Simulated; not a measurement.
## Electronic structure of MnO2 in real space

```
Mn O
1.0
     2.89446    0.00000    0.00000
    -1.44723    2.50668    0.00000
     0.00000    0.00000   13.93276
Mn O
3 6
Cartesian
  0.0000 0.0000 0.0000
  1.4472 0.8356 4.6442
  0.0000 1.6711 9.2886
  1.4472 0.8356 0.9609
  0.0000 1.6711 5.6051
  0.0000 0.0000 10.2495
  0.0000 0.0000 3.6833
  1.4472 0.8356 8.3276
  0.0000 1.6711 12.9718
```

Space group R-3m; a cell that goes back to a database of computed crystals (as listed there, or changed since), not necessarily the ambient phase; not relaxed (largest force 0.3 eV/Å); computed pressure about −3 GPa in this cell; spin-polarised.

The calculation used Kohn-Sham DFT of a periodic cell, PBE, built-in PAW.

Core electrons are frozen (PAW), and the valence fields are smoothed inside the atomic spheres.

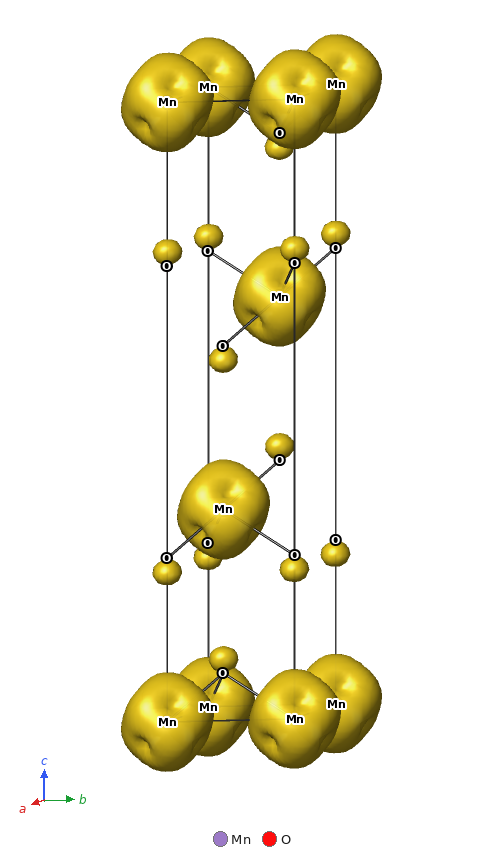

Figure 1. Isosurface of the spin density at +0.08 e/Å³ (yellow), seen slightly off an axis. Sticks mark near contacts.

Q: Where is the spin, and how is it ordered?

A: The largest spin moments sit on Mn: +2.5 μB (×3) in one cell of 9 atoms: parallel main moments, as they must be, since the calculation's own cell holds one magnetic site. The cell of the calculation (3 atoms) carries 3.0 μB of net spin moment.

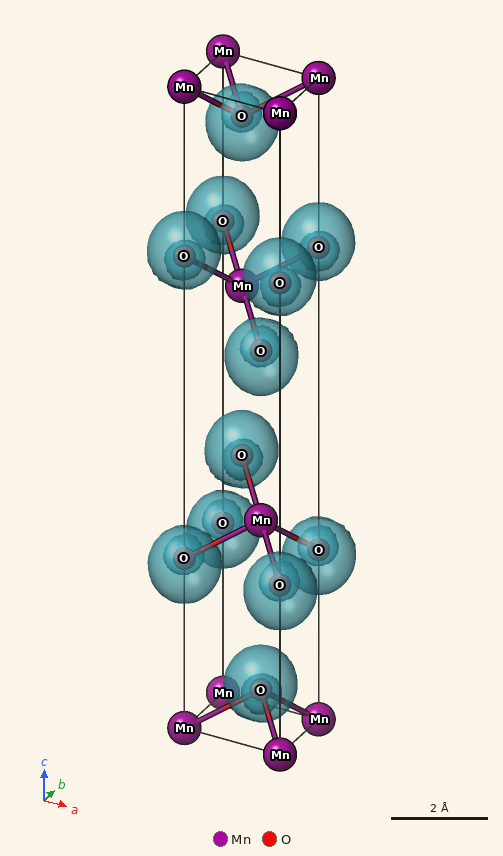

Figure 2. Isosurface of the ELF at 0.75 (cyan), seen slightly off an axis. Only the valence region is drawn (cores and ρ < 0.01 e/Å³ removed). Sticks mark near contacts.

Q: Where are the electrons localised?

A: At this value the surface marks out six regions wrapped around O (the valence shell of each), counted in one cell of 9 atoms. Any copies at cell faces, edges or corners count once. Along the contacts the grid gives the following. Mn–O (1.93 Å): the ELF peaks at about 0.85 in the valence shell of O, 0.6 Å from its nucleus, and is about 0.25 at the midpoint; no shared electron pair shows on this line.

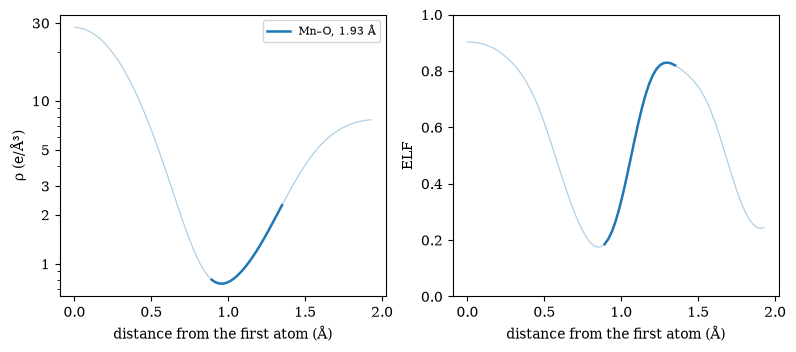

Figure 3. Valence pseudo-density and electron localisation function along straight lines between neighbouring atoms. Thin, pale parts lie inside the atomic spheres.

Q: What can be read from the curves?

A: Mn–O (1.93 Å): ρ is about 0.76 e/Å³ halfway; the ELF peaks at about 0.85 in the valence shell of O, 0.6 Å from its nucleus, and is about 0.25 at the midpoint; no localised pair shows between them.

Q: Metal or insulator at this level of theory?

A: It is gapped, with a Kohn–Sham gap of 1.0 eV on the k-point mesh, an upper bound to the gap of this method.

Time and hardware: the PBE single point behind this (3 atoms in its input) took 3.3 s of wall time on 2 threads of AMD EPYC 9B45 (Zen 5), with a peak memory of 0.44 GiB. The command was `dft run input.yaml --threads 2 --pin off --max-ram 5120MiB --backend cpu --events-out ev --progress --plain --runs-dir out`. The host was shared, and the program was a development build.
